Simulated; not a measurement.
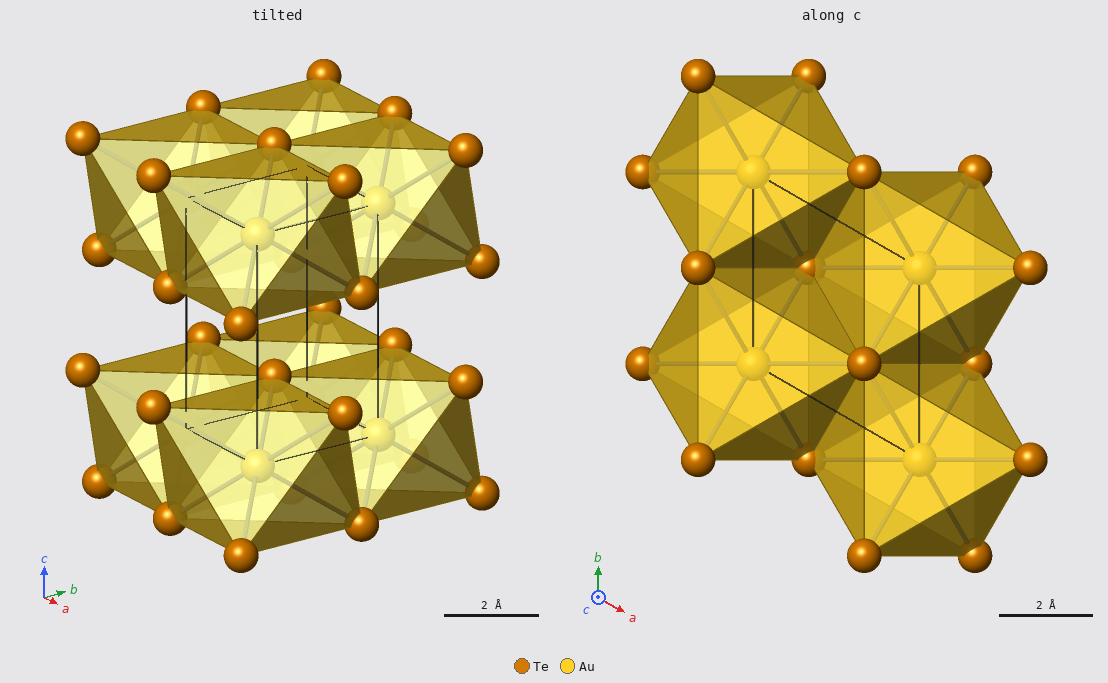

Crystal structure, polyhedral style, seen slightly off an axis and along the c axis. The outline marks the conventional unit cell. Some neighbours outside the box are added. Cell: a = 4.16 Å, b = 4.16 Å, c = 5.08 Å, α = 90.00°, β = 90.00°, γ = 120.00°.

It goes back to a structure as deposited in the Crystallography Open Database. Earlier steps of the study may have refined or changed the cell and positions. It went into a calculation with the program.

### Explain the picture.

Chemical formula Te₂Au. The atoms follow space group P-3m1 (No. 164); the Bravais lattice is primitive hexagonal. In terms of structure types, this is cadmium iodide (CdI₂, 1T) type. It has 3 atoms to the cell (2 Te, 1 Au). The polyhedra are AuTe6 octahedra; they share edges. The Te atoms are each bonded to three Au in a trigonal pyramidal arrangement at about 2.8 Å. Each Au atom is coordinated by six Te in a distorted octahedral arrangement at about 2.8 Å.

The numbers come from an electronic-structure code, DFT PBEsol, scalar-relativistic, plane waves, PAW, using plane waves to 420 eV, k-points about 0.15 Å⁻¹ apart, Gaussian smearing of 0.1 eV, no spin polarisation.

### How large a gap does the method give, if there is one?

No gap: in this calculation bands cross the Fermi level.

### What net charge does each kind of atom have (Bader)?

Te +0.18 e; Au -0.36 e.

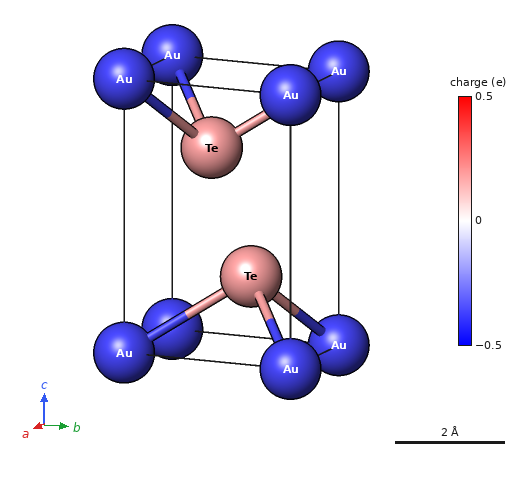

The atoms coloured by those charges. The run's cell of 3 atoms is drawn, so axes and origin can differ from the first picture.

### Is the structure relaxed at this level of theory?

Yes. All forces vanish to within 0.01 eV/Å. The pressure is 0.0 GPa, close to zero.

Time and hardware: a run of the PBEsol single point behind this (3 atoms in its input) took 98 s on one thread of Intel Xeon 6975P-C (Granite Rapids), with a peak memory of 1.5 GiB. Launch command: `dft run input.yaml --threads 1 --pin off --max-ram 2560MiB --backend cpu --events-out ev --progress --plain --runs-dir out`. The host was shared, and the program was a development build.
